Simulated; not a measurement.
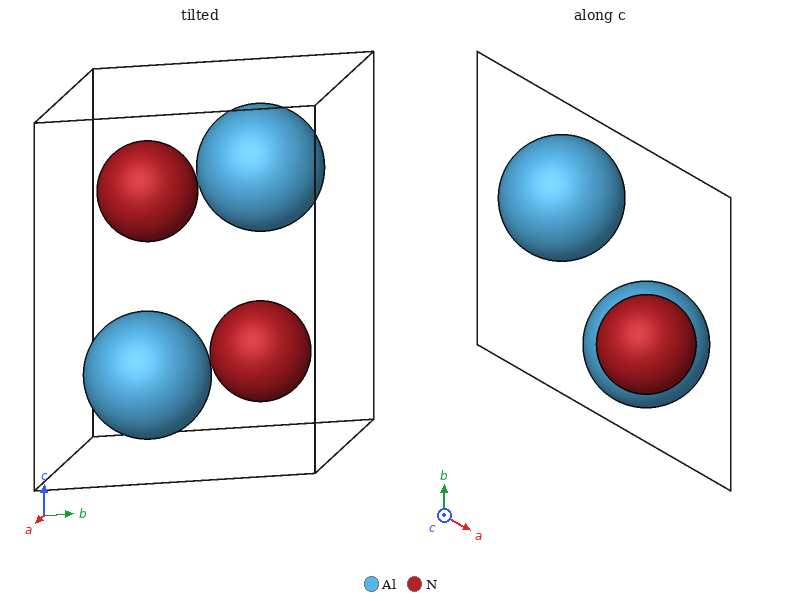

View slightly off an axis and along the c axis, drawn as a spheres-only model. The wireframe shows the conventional unit cell.

AlN, space group P6_3/mmc (No. 194), a = 3.26 Å, b = 3.26 Å, c = 4.12 Å, α = 90.00°, β = 90.00°, γ = 120.00°.

Level of theory and settings: DFT LDA, scalar-relativistic, plane waves, PAW, plane waves up to 420 eV, k-points on a 9×9×6 grid, Gaussian smearing of 0.05 eV, no spin polarisation.

How large a gap does the method give, if there is one?

Answer. An insulator at this level, with a gap of 3.61 eV on the k-mesh (the true edges may lie between mesh points, so the gap can be somewhat smaller).

How far is the cell from zero pressure?

Answer. The computed pressure is 0.8 GPa (compressed: it would expand). The stress isn't hydrostatic: its largest component is 1.6 GPa in size.

Its origin is a structure listed in the Materials Project. The cell was then strained or its atoms displaced on purpose. The program was used for an electronic-structure calculation on it.

Run time: the LDA single point behind this (4 atoms in its input) needed 1.4 s (wall time) on one thread (processor not recorded). The program was a development build.
